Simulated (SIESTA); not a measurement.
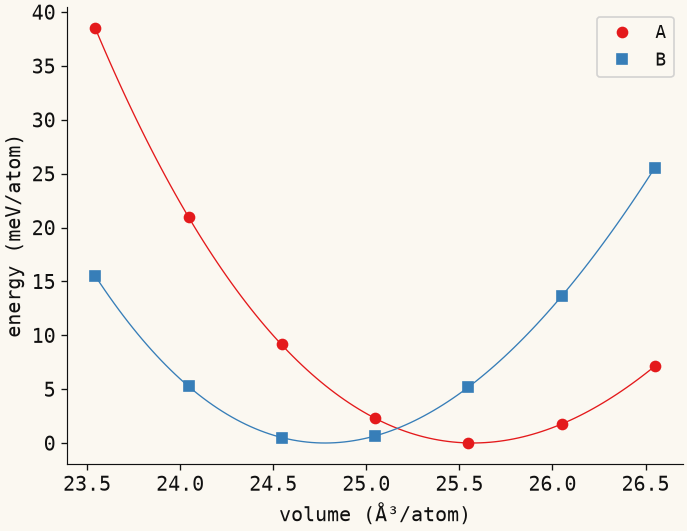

The figure compares two calculations of the energy against volume, each curve from its own zero. The first is for HgS, space group F-43m (No. 216).

The cell holds 2 atoms.

Calculation (SIESTA 5.4.2): DFT in numerical atomic orbitals with pseudopotentials, no spin polarisation; energies at scaled volumes of the given cell, shape and fractions fixed, counted from the fit's minimum, third-order Birch-Murnaghan fit. Level: LDA.

```tsv
setting	value
k mesh	8×8×8
occupations	Fermi–Dirac
smearing width	0.05 eV
potentials	PseudoDojo 0.4 standard, converted to PSML, two zetas on semicore shells
program settings	basis DZP, mesh cutoff 800 Ry
```

In the second, the level changes from LDA to PBEsol.

**Which of A and B is the second calculation, and what did the change do?**

A. The equilibrium volume rises from 24.78 to 25.57 Å³/atom (+3.2 %) and the bulk modulus falls from 73.5 to 65.6 GPa (−11 %).

For both, limits of the calculation: mulliken charges of long orbitals; short basis over semicore shells; spin-orbit coupling left out, heavy elements; valence orbitals made in semicore potential.

V0 and the bulk modulus come from third-order Birch–Murnaghan fits.

Wall time of the runs with 2 atoms in the input: LDA single point (7 runs), 17 to 21 s each; PBEsol single point (7 runs), 44 to 50 s each; LDA equation of state, 2.2 min; PBEsol equation of state, 5.5 min. They ran on one thread of AMD EPYC 7571 or Arm Neoverse V1. Each time covers all that its run computed. The hosts were shared with other jobs.
